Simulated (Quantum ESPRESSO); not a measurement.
**A series of single points on TiO₂**

System: TiO₂ (12 atoms in the cell).
Method: Kohn-Sham DFT of a periodic cell, r2SCAN, SG15 PBE 1.2, no spin polarisation (Quantum ESPRESSO 7.5).

The 7 runs differ only in the geometry, by an even scaling of the cell at fixed fractional positions. The structure derives from a Materials Project entry.

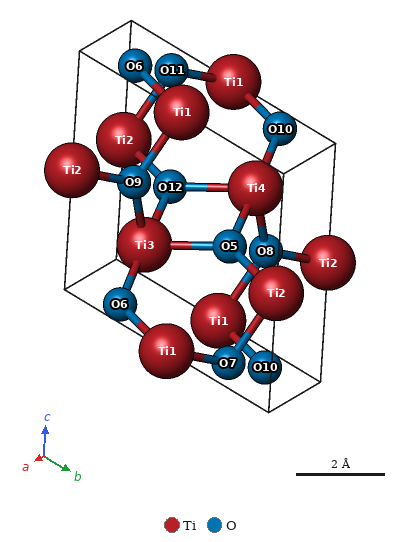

Figure 1. The structure of run 4 (ball-and-stick view of the cell of the calculation, seen slightly off an axis; atoms are numbered from 1 in the order of the input).

**Input of run 4**
```
&CONTROL
  calculation = 'scf'
  prefix = 'pwscf'
  outdir = './tmp'
  pseudo_dir = './pseudo'
  tprnfor = .true.
  tstress = .true.
  disk_io = 'nowf'
/
&SYSTEM
  ibrav = 0
  nat = 12
  ntyp = 2
  ecutwfc = 88
  nbnd = 62
  input_dft = 'r2scan'
  occupations = 'smearing'
  smearing = 'fd'
  degauss = 0.00367493
  nosym = .true.
  nr1 = 64
  nr2 = 64
  nr3 = 64
/
&ELECTRONS
  conv_thr = 1d-08
  electron_maxstep = 120
  mixing_beta = 0.5
/
ATOMIC_SPECIES
Ti    47.8670 Ti_ONCV_PBE-1.2.upf
O     15.9990 O_ONCV_PBE-1.2.upf
CELL_PARAMETERS angstrom
  -2.9731600000    3.2873690000    3.2874020000
   2.9731600000   -3.2873690000    3.2874020000
   2.9731600000    3.2873690000   -3.2874020000
ATOMIC_POSITIONS crystal
Ti     0.0000000000    0.5000000000    0.0000000000
Ti     0.0000000000    0.0000000000    0.5000000000
Ti     0.4952450000    0.2452450000    0.2500000000
Ti     0.5047550000    0.7547550000    0.7500000000
O      0.6950810000    0.6952300000    0.5001490000
O      0.6950810000    0.1949320000    0.9998510000
O      0.8045160000    0.7496170000    0.0548990000
O      0.1947180000    0.7496170000    0.4451010000
O      0.8052820000    0.2503830000    0.5548990000
O      0.3049190000    0.8050680000    0.0001490000
O      0.1954840000    0.2503830000    0.9451010000
O      0.3049190000    0.3047700000    0.4998510000
K_POINTS automatic
2 2 2 0 0 0
```

Command:
```bash
OMP_NUM_THREADS=1 mpirun -n 2 pw.x -in pw.in > pw.out
```

Run 2 differs from it as follows:
```diff
-  -2.9731600000    3.2873690000    3.2874020000
-   2.9731600000   -3.2873690000    3.2874020000
-   2.9731600000    3.2873690000   -3.2874020000
+  -2.9329772364    3.2429396482    3.2429722022
+   2.9329772364   -3.2429396482    3.2429722022
+   2.9329772364    3.2429396482   -3.2429722022
```

**Results, with one run withheld**

| run | volume per atom (Å³) | free energy per atom, from the lowest run given (meV) | pressure (GPa) | gap on the mesh (eV) |
| --- | --- | --- | --- | --- |
| 1 | 10.068 | 9.73 | 9.42 | 2.44 |
| 2 | 10.282 | ? | ? | ? |
| 3 | 10.496 | 0.00 | −1.79 | 2.32 |
| 4 | 10.710 | 5.61 | −6.56 | 2.27 |
| 5 | 10.924 | 17.26 | −10.84 | 2.21 |
| 6 | 11.139 | 34.33 | −14.68 | 2.16 |
| 7 | 11.353 | 56.28 | −18.13 | 2.10 |

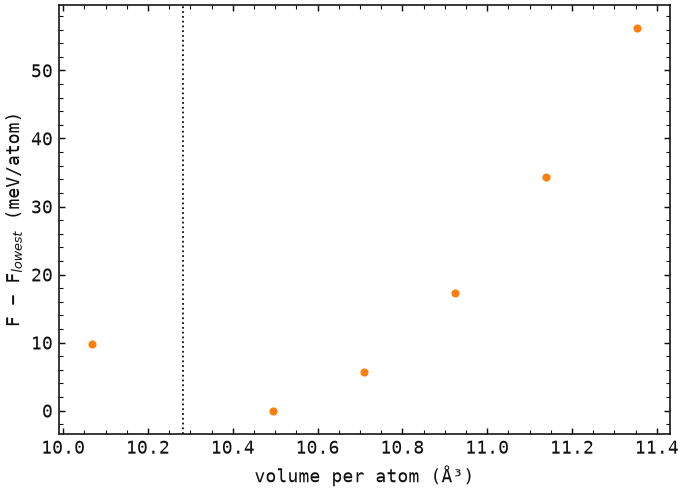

Figure 2. Free energy per atom of the runs given; the dotted line marks run 2.

Estimate the energy of run 2 from the others.

A cubic polynomial in V^(−2/3) (the Birch–Murnaghan form), fitted to the 6 runs given, misses them by at most 0.03 meV per atom. With x = V^(−2/3) − 0.20508 Å⁻², it reads F = 8.1673 − 3796.4 x + 4.1913e+05 x² + 2.9463e+05 x³ (meV per atom). At run 2 it gives 1.12 meV per atom, and the run itself gives 1.12. The slope of the fit gives a pressure −dF/dV of 3.54 GPa there, and the run prints 3.51 GPa. The fit has its minimum at 10.422 Å³ per atom, where V d²F/dV² gives 254 GPa. Cell shape and fractional positions are held, so this is the stiffness under even scaling; the relaxed bulk modulus wasn't computed. The gap on the mesh goes, without turning, from 2.44 eV in run 1 to 2.10 eV in run 7; run 2 has 2.38 eV. These are gaps of this functional on this mesh, which can miss the band edges; they aren't the measured gap.

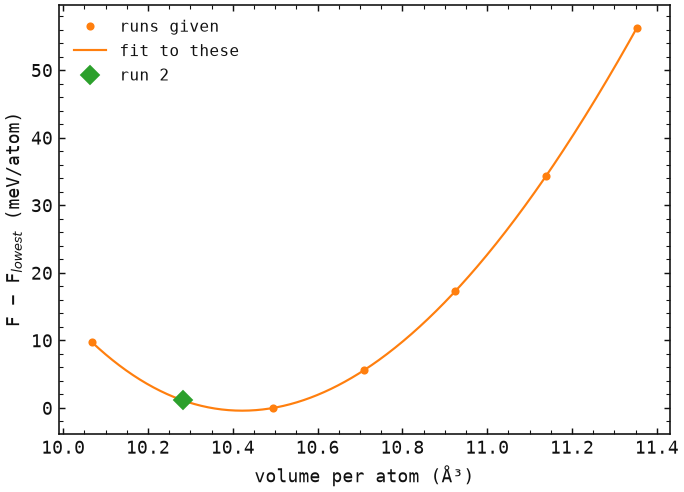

Figure 3. The fit and the withheld run.

**Some lines of the output (run 2)**
```
[...]
     total energy              =    -718.95669982 Ry
     total energy              =    -718.95664790 Ry
     total energy              =    -718.95667623 Ry
     total energy              =    -718.95668111 Ry
     total energy              =    -718.95667540 Ry
     total energy              =    -718.95667856 Ry
     total energy              =    -718.95667889 Ry
     total energy              =    -718.95667876 Ry
     total energy              =    -718.95667880 Ry
     the Fermi energy is    10.3482 ev
!    total energy              =    -718.95667882 Ry
     The total energy is F=E-TS. E is the sum of the following terms:
     Computing stress (Cartesian axis) and pressure
          total   stress  (Ry/bohr**3)                   (kbar)     P=       35.11
```

Notes: Further notes kept with the run: potentials made for another functional. Points of doubt noted for this run: coarse mesh; potentials made for another functional. The k-point mesh is coarse for a cell of this size, so the results may not be converged.

Run times: 7 timed runs behind this (r2SCAN single point; inputs of 12 atoms) needed 2.5 to 3.3 min of wall time each (median 2.9 min), on 2 MPI ranks of Intel Xeon 6975P-C (Granite Rapids). The hosts were shared with other jobs, which can slow a run.
